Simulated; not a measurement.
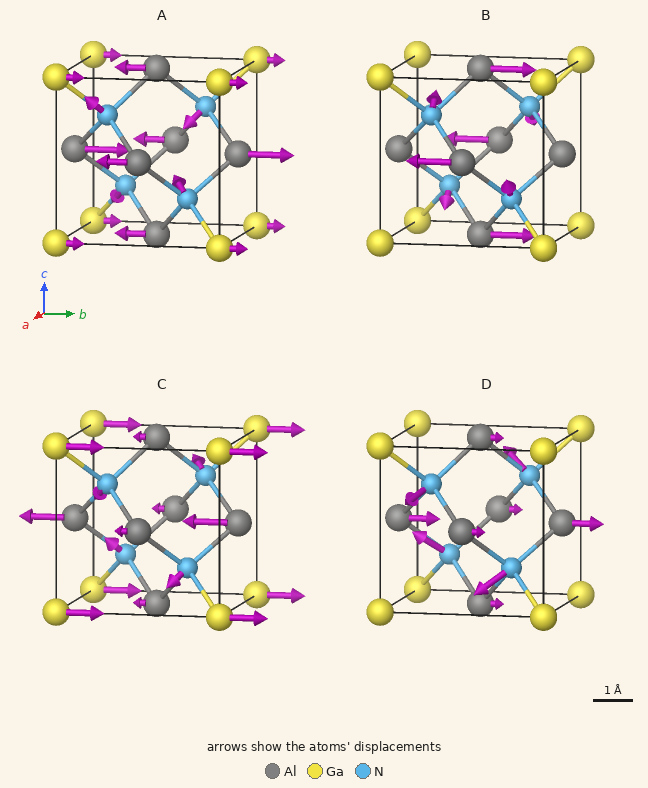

Four optical modes of a crystal of Al3GaN4 relaxed at 3 GPa at the zone centre, in no order (one member of each degenerate set). The purple arrows are the displacements of the atoms (eigenvector over the root of the mass), of arbitrary overall length and sign. The picture is a ball-and-stick view of the cell of the calculation, seen slightly off an axis.

Theory: DFT LDA, scalar-relativistic, plane waves, PAW. Settings: plane-wave cutoff 420 eV; k-point mesh 6 × 6 × 6; occupations fixed; target pressure 3 GPa; no spin polarisation.

Frequencies are those without the non-analytic (LO–TO) term.

### Order them from the lowest to the highest frequency (imaginary ones first).

C (249 cm⁻¹), B (335 cm⁻¹), A (535 cm⁻¹), D (688 cm⁻¹). C, T₂: It mainly bends the Al–N, Ga–N bonds; the kinetic energy is shared as Ga 51 %, Al 34 %, N 15 %. B, T₁: The Ga atoms stay at rest; atoms of one kind move against one another, with no net shift of any sublattice; it mainly bends the Al–N, Ga–N bonds; the kinetic energy is shared as Al 79 %, N 21 %. A, T₂: The kinetic energy is shared as Al 65 %, N 22 %, Ga 13 %. D, T₂: The Ga atoms hardly move; it stretches short Al–N bonds (1.87 Å); the kinetic energy is shared as N 71 %, Al 29 %.

The LDA phonon run behind this took 91 s of wall time on 2 threads of virtual AMD Turin (Zen 5), with a peak memory of 1.3 GiB. Command: `dft run input.yaml --threads 2 --pin off --max-ram 6144MiB --backend cpu --events-out ev --progress --plain --runs-dir out`. The host was shared with other jobs. The program was a development build.
